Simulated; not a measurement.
Input structure:

```cif
data_structure
_symmetry_space_group_name_H-M 'P 4/m m m'
_symmetry_Int_Tables_number 123
_cell_length_a 4.2079
_cell_length_b 4.2079
_cell_length_c 10.5130
_cell_angle_alpha 90.000
_cell_angle_beta 90.000
_cell_angle_gamma 90.000
_cell_volume 186.15
loop_
_atom_site_label
_atom_site_type_symbol
_atom_site_symmetry_multiplicity
_atom_site_Wyckoff_symbol
_atom_site_fract_x
_atom_site_fract_y
_atom_site_fract_z
_atom_site_occupancy
Rb1 Rb 1 b 0.00000 0.00000 0.50000 1
Zn1 Zn 4 i 0.00000 0.50000 0.15684 1
As1 As 2 h 0.50000 0.50000 0.28915 1
As2 As 1 a 0.00000 0.00000 0.00000 1
```

**Give a crystallographic description of this input.**

The formula is RbZn4As3. The atoms follow space group P4/mmm (No. 123); the Bravais lattice is primitive tetragonal. It has 8 atoms to the cell (1 Rb, 4 Zn, 3 As). Rb is coordinated by eight As in a cubic arrangement at 3.71 Å. The coordination shell of Zn holds four As in a tetrahedral arrangement at 2.52 to 2.67 Å. As takes two kinds of site: 2h with four Rb and four Zn (3.71 Å to Rb, 2.52 Å to Zn); 1a with eight Zn in a cubic arrangement at 2.67 Å. With all bonds counted the structure is a three-dimensional framework. Leaving out the bonds to Rb, what remains is Zn4As3 layers parallel to (001).

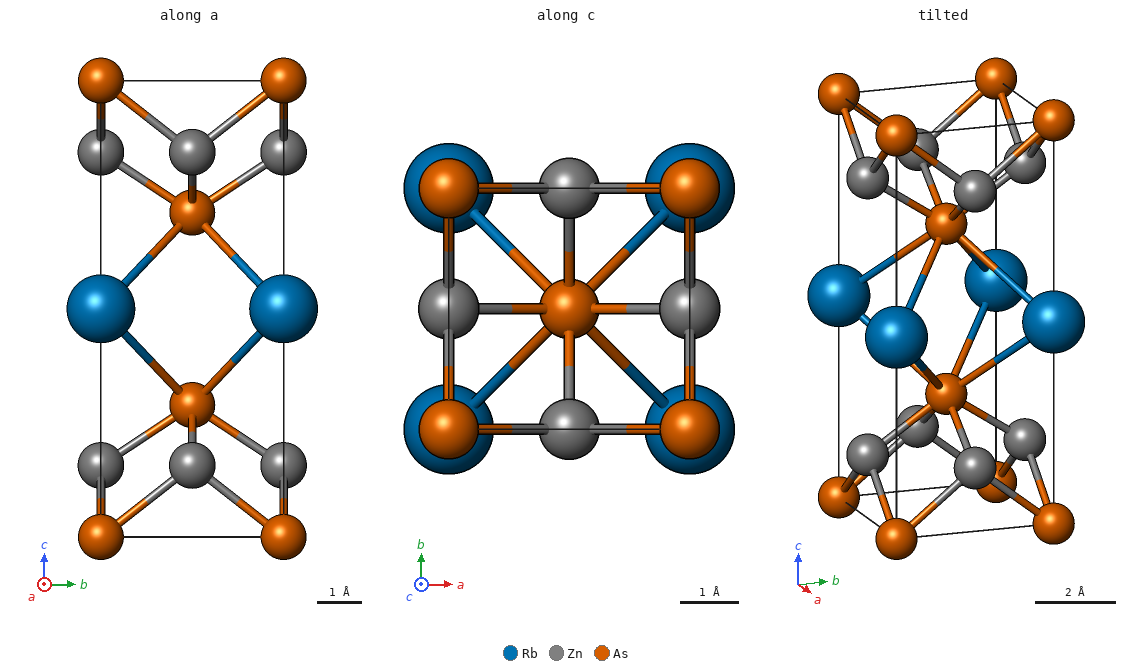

View along the a axis, along the c axis and slightly off an axis, drawn as a ball-and-stick model. One conventional unit cell is framed, with atoms on its boundary repeated. Colours: rubidium blue, zinc grey, arsenic orange.

Origin of the cell: a measured structure from the Crystallography Open Database. The picture shows the end point of a geometry optimisation with the program, DFT PBE, scalar-relativistic, plane waves, PAW.
